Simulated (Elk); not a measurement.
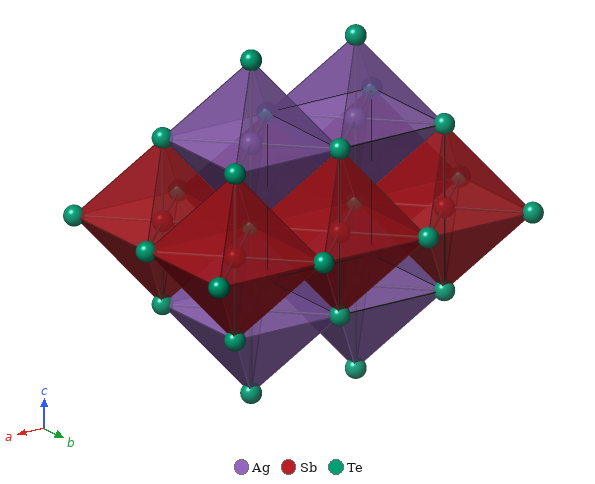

The crystal in a polyhedral representation, seen from a general direction. The structure is repeated 2×1×1 times; solid lines mark one conventional unit cell. A few atoms beyond the faces are included. Cell: a = 4.349 Å, b = 4.349 Å, c = 6.061 Å, α = 90.00°, β = 90.00°, γ = 90.00°.

Caption:

Formula: AgSbTe2. The lattice is primitive tetragonal and the space group P4/mmm (No. 123). One cell contains 1 Ag, 1 Sb, 2 Te, 4 atoms in all. The polyhedra are AgTe6 octahedra and SbTe6 octahedra; they share corners and edges. Each Ag has six Te in an octahedral arrangement at about 3.0 Å. Each Sb atom is coordinated by six Te in an octahedral arrangement at about 3.0 Å. Te takes two kinds of site: 1d with four Sb and two Ag in an octahedral arrangement (about 3.1 Å to Sb, 3.0 Å to Ag); 1a with four Ag and two Sb in an octahedral arrangement (about 3.1 Å to Ag, 3.0 Å to Sb). The bonds build a three-dimensional framework.

The cell started as a structure listed in the Materials Project. Earlier steps of the study may have refined or changed the cell and positions. Elk was used for an electronic-structure calculation on it.

Timing: the Elk run behind this (4 atoms in its input) needed 44 min on one thread (processor not recorded).
